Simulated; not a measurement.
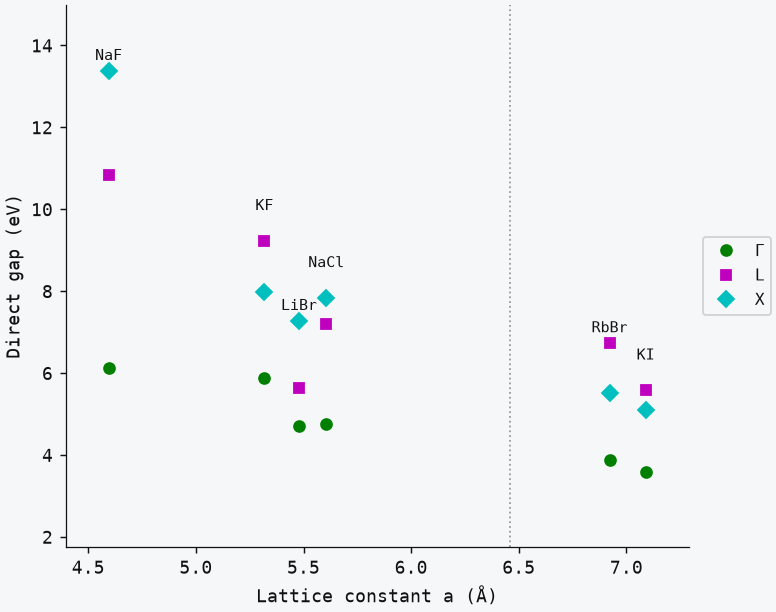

Direct gap at each named k point, for seven rocksalt crystals against the lattice constant, each in a cell relaxed with r2SCAN. All by the program with LDA, without spin-orbit coupling, no moments; potentials: built-in PAW set.

| compound | a (Å) | k mesh | Γ (eV) | L (eV) | X (eV) |
| --- | --- | --- | --- | --- | --- |
| NaF | 4.594 | 10×10×10 | 6.11 | 10.84 | 13.38 |
| KF | 5.318 | 8×8×8 | 5.88 | 9.23 | 7.99 |
| LiBr | 5.479 | 8×8×8 | 4.70 | 5.63 | 7.28 |
| NaCl | 5.605 | 8×8×8 | 4.76 | 7.19 | 7.84 |
| RbBr | 6.922 | 6×6×6 | 3.88 | 6.73 | 5.50 |
| KI | 7.089 | 6×6×6 | 3.58 | 5.58 | 5.09 |

Q: NaI (a = 6.459 Å, dotted line) is left out. Estimate its value at Γ.

A: A straight line through the other values at Γ gives 4.20 eV. The run gives 3.35 eV at Γ, 5.16 eV at L and 5.05 eV at X, so the line misses by 0.85 eV: a straight line in the lattice constant doesn't capture this level.

Q: Does the value at Γ follow the lattice constant?

A: Loosely: it tends to fall by about 1.1 eV per Å (correlation −0.91). More than one element changes from compound to compound, so size isn't the only cause. The lowest value is 3.35 eV (NaI) and the highest 6.11 eV (NaF).

The PAW data sets were made with another functional. LDA, GGA and most meta-GGA functionals understate gaps. Spin-orbit coupling is left out, which matters for I and Br.

Cost: 7 timed runs behind this (LDA single point; inputs of 2 atoms) needed 0.68 to 1.3 s of wall time each (median 0.97 s), on 2 threads of Arm Neoverse N1 or Arm Neoverse V2 (where recorded). Launch command: `dft run input.yaml --threads 2 --pin off --max-ram 2211MiB --backend cpu --events-out ev --progress --plain --runs-dir out`. Some hosts were shared, and the program was a development build.
